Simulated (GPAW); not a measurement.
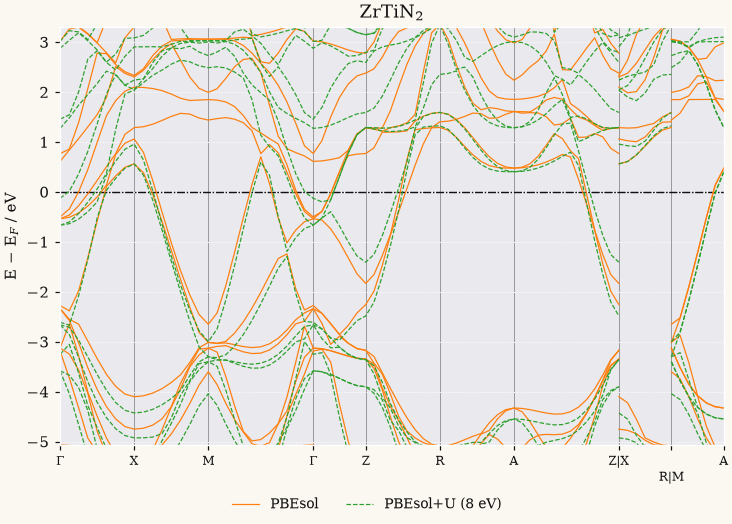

Band structures of ZrTiN₂, space group P4/mmm (No. 123), 4 atoms in the cell (a = 3.159 Å, c = 4.460 Å (tetragonal axes)), by two methods on the same cell. Each is counted from its own Fermi level.

**How do the methods compare?**

Both give a metal. Levels within 1 eV of the Fermi level in either run differ by 0.22 eV on average and by 0.72 eV at most (between Γ and Z). Filled levels 1 to 5 eV under it lie 0.27 eV deeper on average in PBEsol+U (8 eV) than in PBEsol.

Settings. PBEsol: PAW data sets generated in the run's folder for this functional, no spin polarisation, no spin-orbit coupling, 7×7×5 k mesh, 800 eV cutoff, Fermi-Dirac smearing of 0.05 eV (GPAW 26.7.0). PBEsol+U (8 eV): Ti d U = 8 eV, PAW data sets generated in the run's folder for this functional, no spin polarisation, no spin-orbit coupling, 7×7×5 k mesh, 800 eV cutoff, Fermi-Dirac smearing of 0.05 eV (GPAW 26.7.0).

The cell is at −11 GPa in PBEsol and −6 GPa in PBEsol+U (8 eV). The k mesh is thin for a metal, so its Fermi level is uncertain. The cell comes from a database of computed structures, and whether it is the stable form of this composition wasn't checked.

Wall times with 4 atoms in the input: PBEsol band structure, 1.9 min; PBEsol+U band structure, 2.6 min. They ran on one thread of Arm Neoverse V2. This isn't a like-for-like benchmark. The hosts were shared with other jobs.
